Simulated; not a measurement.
A series of calculations on Te

## 1. Relaxation

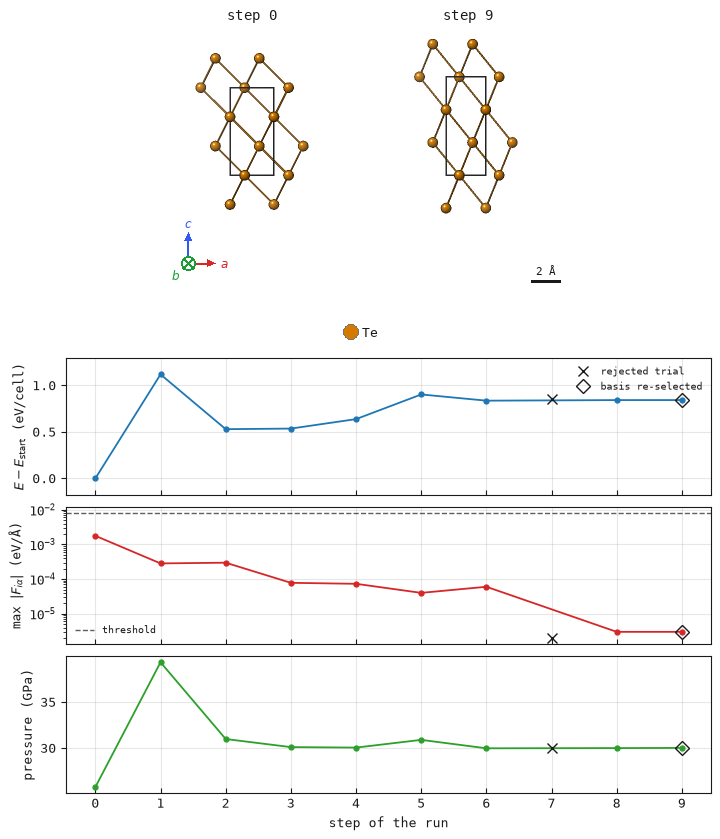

First and last geometry of a relaxation of solid Te (set up in P3_121), with the history of the run. Style: ball-and-stick. Shown: the cell of the calculation, along the b axis.

Case: relaxed at 30 GPa.

These are results of an electronic-structure code, DFT PBE, scalar-relativistic, plane waves, PAW, not measurements. Set-up: plane-wave cutoff 420 eV; k-point mesh 12 × 12 × 8; occupations gaussian; smearing width 0.1 eV; target pressure 30 GPa; no spin polarisation; cell and atoms relaxed; force threshold 0.008 eV/Å; at most 50 steps.

Question: Read the history and describe the run.

Answer: It converged. The atoms keep their places relative to the cell (all moves are under 0.005 Å). The drawn cell changes as follows: a = b 3.606 → 3.269 Å (−9.3 %), c 6.240 → 7.001 Å (+12.2 %); the volume changes by −7.8 %. Near-neighbour distances that change, for instance: Te–Te 3.606 → 3.269 Å, Te–Te 2.943 → 3.001 Å. Bond angles that change, for instance: Te–Te–Te 104.4° → 114.0°, Te–Te–Te 75.6° → 66.0°. The space group stays R-3m (No. 166). Over 7 accepted moves (9 points after the start) the energy rises by 0.842 eV per cell of the calculation. With the target pressure of 30 GPa, the enthalpy E + pV changes by −0.181 eV per cell of the calculation. Largest force component: 0.0018 eV/Å at the start, under 0.0001 eV/Å at the end. Pressure: 25.77 GPa at the start and 30.02 GPa at the end. The line search rejected the trial step at point 7 of the run, counted from 0. The SCF was repeated once at an unchanged geometry on a basis and grid sized afresh for the cell, which shifted the energy by 0.2 meV per cell of the calculation at most. Cost: 4.1 min on 1 thread of Arm Neoverse V1, on a shared host, peak memory 0.46 GiB.

| step | E − E(0), meV/atom | largest force component, eV/Å | pressure, GPa | volume, Å³/atom | note |
| --- | --- | --- | --- | --- | --- |
| 0 | 0.00 | 0.0018 | 25.77 | 23.420 |  |
| 1 | 372.86 | 0.0003 | 39.32 | 21.376 |  |
| 2 | 176.52 | 0.0003 | 30.99 | 22.245 |  |
| 3 | 178.60 | 0.0001 | 30.11 | 22.210 |  |
| 4 | 212.56 | 0.0001 | 30.05 | 22.010 |  |
| 5 | 300.96 | 0.0000 | 30.89 | 21.492 |  |
| 6 | 278.67 | 0.0001 | 29.98 | 21.610 |  |
| 7 | 285.51 | 0.0000 | 30.03 | 21.574 | rejected |
| 8 | 280.75 | 0.0000 | 30.00 | 21.599 |  |
| 9 | 280.81 | 0.0000 | 30.02 | 21.599 | same geometry, new basis |

## 2. Relaxation

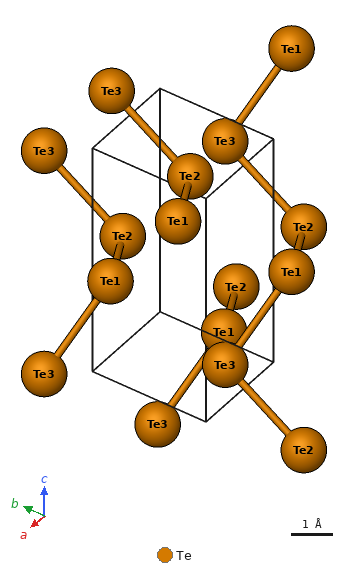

A crystal of Te (set up in P3_121), before the relaxation. Style: ball-and-stick. Shown: the cell of the calculation, from a free direction.

These are results of DFT PBE, scalar-relativistic, plane waves, PAW, not measurements.

Input file:
```yaml
crystal:
  lattice:
    - [4.5513861777, 0.0, 0.0]
    - [-2.2756930889, 3.9416160523, 0.0]
    - [0.0, 0.0, 5.9316231323]
  atoms:
    - { symbol: Te, position: [0.7331015015, 0.0, 0.3333333333] }
    - { symbol: Te, position: [0.0, 0.7331015015, 0.6666666667] }
    - { symbol: Te, position: [0.2668984985, 0.2668984985, 0.0] }
basis:
  ecutwfc: 420
kpoints:
  mp_grid: { grid: [12, 12, 6] }
hamiltonian:
  xc: pbe
scf:
  occupations: { method: gaussian, width: 0.01 }
output:
  forces: true
  stress: true
  eigenvalues: true
relax:
  adjacent_minimum: "off"
  f_tol: 0.005
  max_steps: 80
  cell: { stress_tol: 0.05 }
```

Launched with:
```bash
dft run input.yaml --threads 1 --pin off --max-ram 2560MiB --backend cpu --events-out ev --progress --plain --runs-dir out
```

**What does the optimiser find from here?**

The largest moves relative to the cell, 0.004 Å, are those of Te1, Te2 and Te3. Te2 goes along −b. The drawn cell changes as follows: a = b 4.551 → 4.523 Å (−0.6 %), c 5.932 → 5.955 Å (+0.4 %); the volume changes by −0.9 %. The energy falls by 0.7 meV per cell of the calculation in 3 accepted moves (4 points after the start). The largest force component goes from 0.013 to 0.0035 eV/Å. The pressure goes from −0.16 to −0.01 GPa. The SCF was repeated once at an unchanged geometry on a basis and grid sized afresh for the cell, which shifted the energy by 0.1 meV per cell of the calculation at most. The run took 2.7 min on 1 thread of Arm Neoverse V1, with other jobs on the host, peak memory 0.5 GiB.

## 3. A change

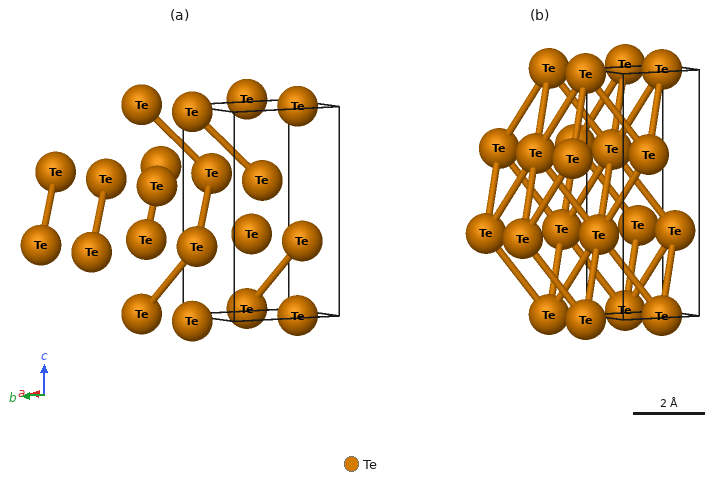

Left: solid Te (set up in P3_121). Right: the same structure after one change, at the same scale. A ball-and-stick model of the cell of the calculation, repeated 2 × 2 × 1 with one cell outlined, seen from a free direction.

Computed with DFT PBE, scalar-relativistic, plane waves, PAW. Set-up: plane-wave cutoff 420 eV; occupations gaussian; no spin polarisation. The k-mesh is chosen for each cell (12×12×6, 12×12×8). Smearing widths differ between the runs.

The crystal is put under a hydrostatic pressure of 30 GPa. Cell and atoms are relaxed at that pressure.

**What does the change do?**

The volume changes by −38.6 %, with a = b 4.523 → 3.269 Å (−27.7 %), c 5.955 → 7.001 Å (+17.6 %). The largest moves relative to the cell, 0.21 Å, are those of Te atoms. Some distances before and after: Te–Te 3.516 → 3.001 Å, Te–Te 2.888 → 3.001 Å. The space group (tolerance 0.01 Å) goes from P3_121 (No. 152) to R-3m (No. 166). The energy rises by 877 meV per atom. (The two runs use different k-meshes.) The pressure goes from 0.0 to 30.0 GPa.
